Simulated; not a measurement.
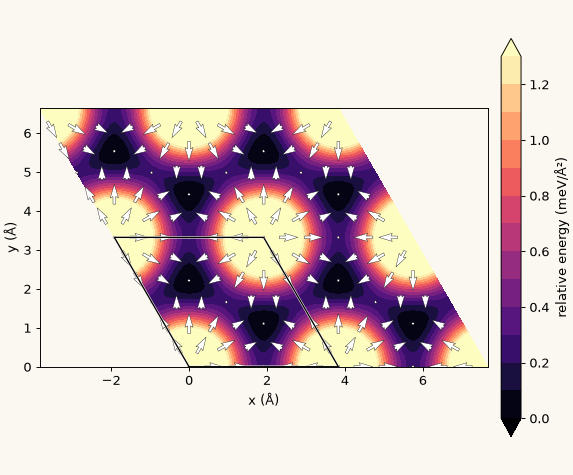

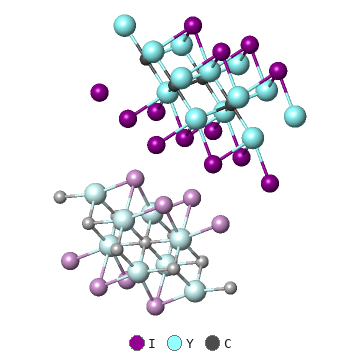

Energy landscape of a bilayer of two Y₂CI₂ sheets, the upper one turned by 180 degrees about the normal (10 atoms in the cell). The upper layer of a bilayer is slid over the lower one; relaxed at each slide: nothing; the origin of the map has I6 above I5; the distance between the facing planes is held at 3.98 Å. Places are given modulo a cell vector. The map is drawn in real space over the plane of the slide. Grid: 6 × 6 points; 7 points were computed and 29 follow by symmetry. All energies are given in meV/Å² relative to the lowest grid point. At a held distance the lowest stacking need not be the one that binds best once the distance relaxes. All numbers below come from an electronic-structure code, DFT PBE+D3(BJ), scalar-relativistic, plane waves, PAW. Settings: cutoff 420 eV, k-mesh 9×9×1, gaussian smearing 0.05 eV, no spin polarisation.

The picture shows filled contours, arrows along the force (downhill), their lengths compressed, the outline of one cell of the 2 × 2 shown, one colour for all values above the top of the scale. Between grid points the surface is interpolated. The second picture is the structure at the lowest point; the lower layer is drawn fainter.

> Summarise what can be read from the map.

The lowest grid point is at (2/6, 4/6) of the cell vectors; the map holds 2 wells of about this depth. The highest grid point, (0/6, 0/6) of the cell vectors, lies 2.49 meV/Å² above the lowest. On the interpolated surface the easiest way out of the lowest well to a well of about the same depth near (4/6, 2/6) of the cell vectors passes a barrier of about 0.25 meV/Å². Facing atoms of the upper layer at the lowest point: I above C of a deeper plane, the Y behind them above I; at the highest: I above I, the Y behind them above Y.

Grid values (meV/Å²):

| second ↓, first → | 0/6 | 1/6 | 2/6 | 3/6 | 4/6 | 5/6 |
| --- | --- | --- | --- | --- | --- | --- |
| 5/6 | 1.92 | 1.08 | 0.26 | 0.26 | 1.08 | 1.92 |
| 4/6 | 0.80 | 0.26 | 0.00 | 0.26 | 0.80 | 1.08 |
| 3/6 | 0.25 | 0.26 | 0.26 | 0.25 | 0.26 | 0.26 |
| 2/6 | 0.80 | 1.08 | 0.80 | 0.26 | 0.00 | 0.26 |
| 1/6 | 1.92 | 1.92 | 1.08 | 0.26 | 0.26 | 1.08 |
| 0/6 | 2.49 | 1.92 | 0.80 | 0.25 | 0.80 | 1.92 |

Each point was launched as `dft run input.yaml --threads 1 --pin off --max-ram 3072MiB --backend cpu --events-out ev --progress --plain --runs-dir out`. The whole map (7 points run) took 11 min on 1 thread of Arm Neoverse V2 (shared host).
